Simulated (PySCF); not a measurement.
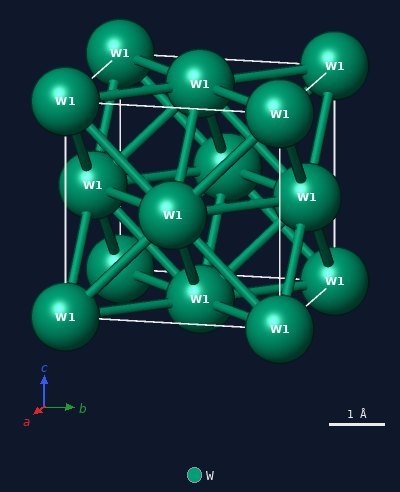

The input geometry (ball-and-stick view of the cell 4 times as large as that of the calculation, set on its symmetry axes, seen slightly off an axis; atoms are numbered from 1 in the order of the input). An atom can appear more than once, as a periodic image. Near neighbours in the periodic cell (some may lie outside the picture): W has 12 W at 2.87 Å.

**Charges calculation of W**

W (Fm-3m, 1 atom in the cell), computed with Kohn-Sham DFT of a periodic cell in Gaussian orbitals, PBE0(a), DZVP-MOLOPT-HYB/GTH-HYB (UZH), no spin polarisation (PySCF 2.14.0).

The structure derives from an entry of the Crystallography Open Database. It belongs to a series of runs on one base structure; here: exact exchange share = 0.15.

### The input
```python
import json
import numpy as np
from pyscf.pbc import gto, scf, dft, df

cell = gto.Cell()
cell.basis = 'DZVP-MOLOPT-HYB-GTH-q14'
cell.pseudo = 'GTH-HYB-q14'
cell.fromfile('POSCAR', format='poscar')
cell.ke_cutoff = 96  # hartree
cell.exp_to_discard = 0.02
cell.precision = 1e-08
cell.max_memory = 5880  # MB
cell.verbose = 4
cell.build()

res = {}
kpts = cell.make_kpts([2, 2, 2])
mf = dft.KRKS(cell, kpts, xc='0.15*HF + 0.85*GGA_X_PBE, GGA_C_PBE', exxdiv='ewald')
mf = mf.density_fit()
mf.with_df._cderi = 'cderi.h5'  # three-centre integrals saved by an earlier run on this cell, basis and mesh
mf.grids = dft.gen_grid.UniformGrids(cell)
mf = mf.smearing(sigma=0.00183747, method='fermi')  # hartree
mf.conv_tol = 1e-07
mf.max_cycle = 60

mf.kernel()
res.update(converged=bool(mf.converged), e_tot=mf.e_tot, nelec=cell.nelectron, nao=cell.nao, mesh=list(map(int, cell.mesh)), a=cell.lattice_vectors().tolist(), coords=cell.atom_coords().tolist(),
           mo_energy=[np.real(x).tolist() for x in mf.mo_energy], mo_occ=[np.real(x).tolist() for x in mf.mo_occ])
res.update(e_free=mf.e_free, e_zero=mf.e_zero)
res.update(kpts=cell.get_scaled_kpts(kpts).tolist())
res['parts'] = {k: float(np.real(v)) for k, v in mf.scf_summary.items() if np.isscalar(v)}
json.dump(res, open('results.json', 'w'))
if not mf.converged:
    raise SystemExit('SCF not converged')

print('levels (eV)')
for i, kp in enumerate(res['kpts'][:40]):
    print('k %7.4f %7.4f %7.4f  ' % tuple(kp), ' '.join('%.3f' % (x * 27.211386) for x in res['mo_energy'][i][:12]))

# Mulliken populations
dm, s = np.asarray(mf.make_rdm1()), np.asarray(mf.get_ovlp())
sites = cell.aoslice_by_atom()[:, 2:]
tot = np.einsum('kij,kji->i', dm, s).real / len(kpts)
res['mulliken'] = [cell.atom_charge(i) - tot[a0:a1].sum() for i, (a0, a1) in enumerate(sites)]
print('Mulliken charges', np.round(res['mulliken'], 5))
res['meta_lowdin'] = mf.mulliken_meta()[1].tolist()
res['done'] = True
json.dump(res, open('results.json', 'w'))
```

### File POSCAR
```
W
1.0
    0.0000000000      2.0300000000      2.0300000000
    2.0300000000      0.0000000000      2.0300000000
    2.0300000000      2.0300000000      0.0000000000
W
1
Direct
    0.0000000000      0.0000000000      0.0000000000
```

Machine: 4 threads of Intel Xeon (Granite Rapids), 128 GiB of memory available, shared host.

Launched with:
```bash
OMP_NUM_THREADS=4 python -u run.py > log
```

### The program's output
```
Discarded 0 diffused primitive functions, 0 contracted functions

******** <class 'pyscf.pbc.scf.smearing.SmearingKRKS'> ********
method = SmearingKRKS
initial guess = minao
damping factor = 0
level_shift factor = 0
DIIS = <class 'pyscf.scf.diis.CDIIS'>
diis_start_cycle = 1
diis_space = 8
diis_damp = 0
SCF conv_tol = 1e-07
SCF conv_tol_grad = None
SCF max_cycles = 60
direct_scf = True
direct_scf_tol = 1e-13

******** PBC SCF flags ********
N kpts = 8
Exchange divergence treatment (exxdiv) = ewald
    madelung (= occupied orbital energy shift) = 0.29879366069364904
    Total energy shift due to Ewald probe charge = -1/2 * Nelec*madelung = -2.09155562486
Smearing method = fermi
DF object = <pyscf.pbc.df.df.GDF object>
XC functionals = 0.15*HF + 0.85*GGA_X_PBE, GGA_C_PBE
small_rho_cutoff = 0
Uniform grid, mesh = [25 25 25]
Set gradient conv threshold to 0.000316228

******** <class 'pyscf.pbc.df.rsdf_builder._RSNucBuilder'> ********
mesh = [9 9 9] (729 PWs)
ke_cutoff = 10.730746075548941
omega = 0.4051450194443979
exclude_d_aux = False
exclude_dd_block = True
j2c_eig_always = False
has_long_range = True
nelec by numeric integration = 13.99999999999999
init E= -67.7261112353118
    sigma = 0.00183747  Optimized mu = 0.813474074082  entropy = 0.693147182412
nelec by numeric integration = 13.999999999999993
    Total E(T) = -68.1474336846186  Free energy = -68.1487073217718  E0 = -68.1480705031952
cycle= 1 E= -68.1474336846186  delta_E= -0.421  |g|= 0.315  |ddm|= 9.72
    sigma = 0.00183747  Optimized mu = 0.791038658128  entropy = 0.693147180624
nelec by numeric integration = 13.999999999999996
    Total E(T) = -68.1526597827758  Free energy = -68.1539334199258  E0 = -68.1532966013508
cycle= 2 E= -68.1526597827758  delta_E= -0.00523  |g|= 0.163  |ddm|= 2.72
    sigma = 0.00183747  Optimized mu = 0.788576019517  entropy = 0.69314718056
nelec by numeric integration = 13.999999999999996
    Total E(T) = -68.1543970748681  Free energy = -68.155670712018  E0 = -68.1550338934431
cycle= 3 E= -68.1543970748681  delta_E= -0.00174  |g|= 0.00121  |ddm|= 0.773
    sigma = 0.00183747  Optimized mu = 0.788502884168  entropy = 0.69314718056
nelec by numeric integration = 13.999999999999996
    Total E(T) = -68.1543974928792  Free energy = -68.1556711300291  E0 = -68.1550343114541
cycle= 4 E= -68.1543974928792  delta_E= -4.18e-07  |g|= 0.000126  |ddm|= 0.0185
    sigma = 0.00183747  Optimized mu = 0.788498439464  entropy = 0.69314718056
nelec by numeric integration = 14.0
    Total E(T) = -68.1543975009387  Free energy = -68.1556711380886  E0 = -68.1550343195136
cycle= 5 E= -68.1543975009387  delta_E= -8.06e-09  |g|= 1.43e-05  |ddm|= 0.00147
    sigma = 0.00183747  Optimized mu = 0.788498544561  entropy = 0.69314718056
nelec by numeric integration = 13.999999999999998
    Total E(T) = -68.1543975010032  Free energy = -68.1556711381531  E0 = -68.1550343195782
Extra cycle  E= -68.1543975010032  delta_E= -6.45e-11  |g|= 5.45e-06  |ddm|= 0.00014
converged SCF energy = -68.1543975010032
levels (eV)
k  0.0000  0.0000  0.0000   -54.727 -17.913 -17.913 -17.913 11.105 19.873 19.873 19.873 24.276 24.276 35.308 41.192
k -0.0000 -0.0000  0.5000   -54.608 -19.189 -18.082 -18.082 14.679 19.699 19.699 21.456 26.840 26.840 32.228 35.519
k  0.0000  0.5000  0.0000   -54.608 -19.189 -18.082 -18.082 14.679 19.699 19.699 21.456 26.840 26.840 32.228 35.519
k  0.0000  0.5000  0.5000   -54.567 -19.105 -18.381 -18.381 14.788 15.798 24.429 26.831 27.576 27.576 33.604 33.604
k  0.5000  0.0000  0.0000   -54.608 -19.189 -18.082 -18.082 14.679 19.699 19.699 21.456 26.840 26.840 32.228 35.519
k  0.5000  0.0000  0.5000   -54.567 -19.105 -18.381 -18.381 14.788 15.798 24.429 26.831 27.576 27.576 33.604 33.604
k  0.5000  0.5000  0.0000   -54.567 -19.105 -18.381 -18.381 14.788 15.798 24.429 26.831 27.576 27.576 33.604 33.604
k  0.5000  0.5000  0.5000   -54.608 -19.189 -18.082 -18.082 14.679 19.699 19.699 21.456 26.840 26.840 32.228 35.519
Mulliken charges [-0.]
 ** Mulliken pop on meta-lowdin orthogonal AOs **
 ** Mulliken pop  **
pop of  0 W 5s            1.97616
pop of  0 W 6s            0.48327
pop of  0 W 7s            0.00222
pop of  0 W 5px           1.99745
pop of  0 W 5py           1.99745
pop of  0 W 5pz           1.99745
pop of  0 W 6px           0.15563
pop of  0 W 6py           0.15563
pop of  0 W 6pz           0.15563
pop of  0 W 5dxy          1.03901
pop of  0 W 5dyz          1.03901
pop of  0 W 5dz^2         0.95844
pop of  0 W 5dxz          1.03901
pop of  0 W 5dx2-y2       0.95844
pop of  0 W 6dxy          0.00091
pop of  0 W 6dyz          0.00091
pop of  0 W 6dz^2         0.00086
pop of  0 W 6dxz          0.00091
pop of  0 W 6dx2-y2       0.00086
pop of  0 W 5f-3          0.00442
pop of  0 W 5f-2          0.01947
pop of  0 W 5f-1          0.00267
pop of  0 W 5f+0          0.00705
pop of  0 W 5f+1          0.00267
pop of  0 W 5f+2          0.00004
pop of  0 W 5f+3          0.00442
 ** Mulliken atomic charges  **
charge of    0W =      0.00000
```

### Results in brief

- outcome: converged
- space group (tolerance 0.01 Å): Fm-3m (225)
- electrons treated: 14
- free energy: −1854.6103 eV
- total energy: −1854.5756 eV
- Fermi energy: 21.456 eV
- gap on the k-point mesh: none (metallic)
- wall time: 12 s (CPU time 41 s)
- peak memory: 0.36 GiB

### Remarks

Points of doubt noted for this run: coarse mesh; mesh coarse for exact exchange. Spin–orbit coupling is left out, which matters for W. The k-point mesh may be coarse for a cell of this size, so the results may not be converged.
